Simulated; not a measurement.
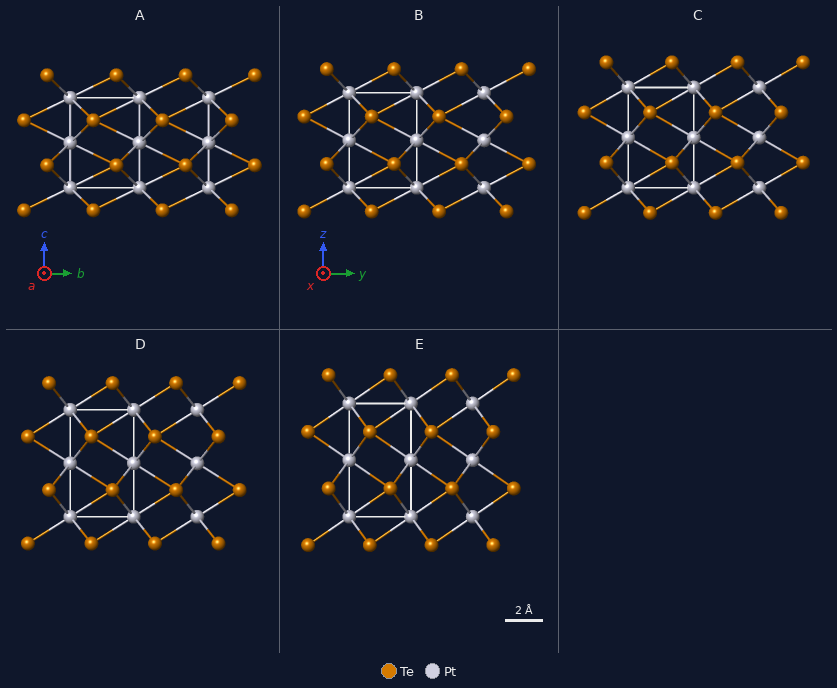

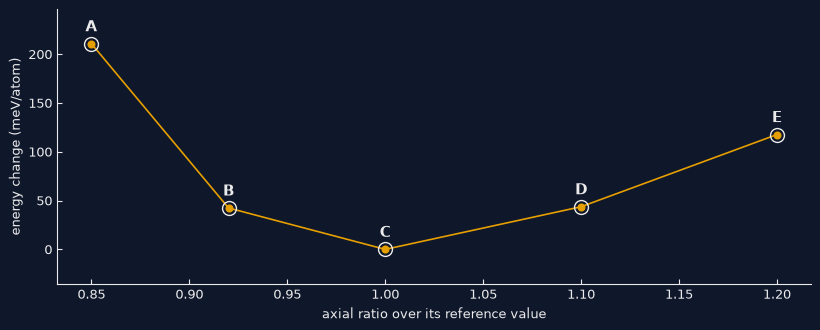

A crystal of TePt (P6_3/mmc): the ratio of the cell's length along z to its lengths across, counted as 1 for the reference, is changed at fixed volume (a c/a path), with the atoms kept at their fractional coordinates. x, y and z are the Cartesian axes of the input. The lettered frames are marked on the plot. The picture is a ball-and-stick view of the cell of the calculation, repeated 1 × 2 × 1 with one cell outlined, seen along the a axis.

Computed with an electronic-structure code, DFT LDA, scalar-relativistic, plane waves, PAW. (plane-wave cutoff 420 eV; k-point mesh 15 × 15 × 10; occupations gaussian; smearing width 0.15 eV; no spin polarisation). Energies (free energies at the smearing named) are counted from the cell as listed in its source, which wasn't relaxed.

Question: Read off the main features of the energy profile.

Answer: Of the computed points the lowest is at the relative ratio 1.00, 0.0 meV/atom. At the ends of the scan the energy is 210.8 meV/atom (0.85) and 117.7 meV/atom (1.20). The unrelaxed reference is under a pressure of 8.7 GPa. The distortion keeps the space group P6_3/mmc. At the relative ratio 1.20 the cell of the drawing goes a 4.111 → 3.869 Å, b 4.111 → 3.869 Å, c 5.446 → 6.150 Å.

Run times: 5 of the runs behind this (LDA single point; inputs of 4 atoms) took 19 to 22 s of wall time each (median 21 s), on one thread (processor not recorded). The program was a development build.
